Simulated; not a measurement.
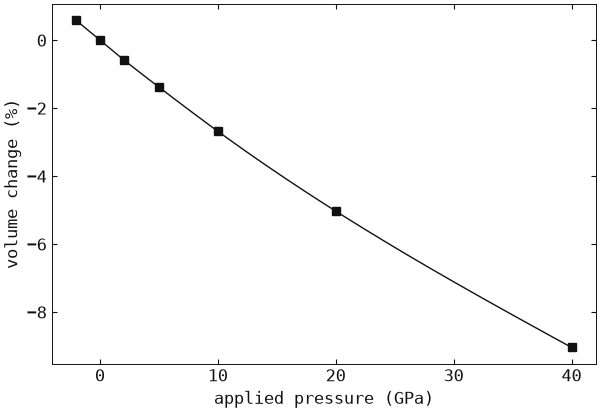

The picture above shows the volume change against applied pressure.

Calculation: volume, enthalpy and cell of a crystal along a series of hydrostatic pressures at zero temperature, keeping its symmetry; changes are against the given cell; the k mesh follows the cell and the gap; plane waves with PAW datasets, Γ-centred k mesh; energies extrapolated to zero smearing. Level: PBEsol, no spin polarisation.

For which of these solids was it computed?
A. ZrBr, R-3m (No. 166), 25.2 Å³/atom
B. BW₂, I4/mcm (No. 140), 12.1 Å³/atom
C. BPd₂, Pnnm (No. 58), 12.4 Å³/atom

B, BW₂: volume change from −9.04 % to 0.58 %. The others give: BPd₂, volume change from −17.26 % to 1.58 %; ZrBr, volume change from −36.67 % to 0.00 %.

For ZrBr, limits of the calculation: far from the equilibrium volume.

Time and hardware: 20 timed runs behind this (inputs of 4 to 6 atoms) needed 43 s to 5.3 min of wall time each (median 2 min), on 1 to 2 threads of Arm Neoverse V1 or Arm Neoverse V2. The hosts were shared, and the program was a development build.
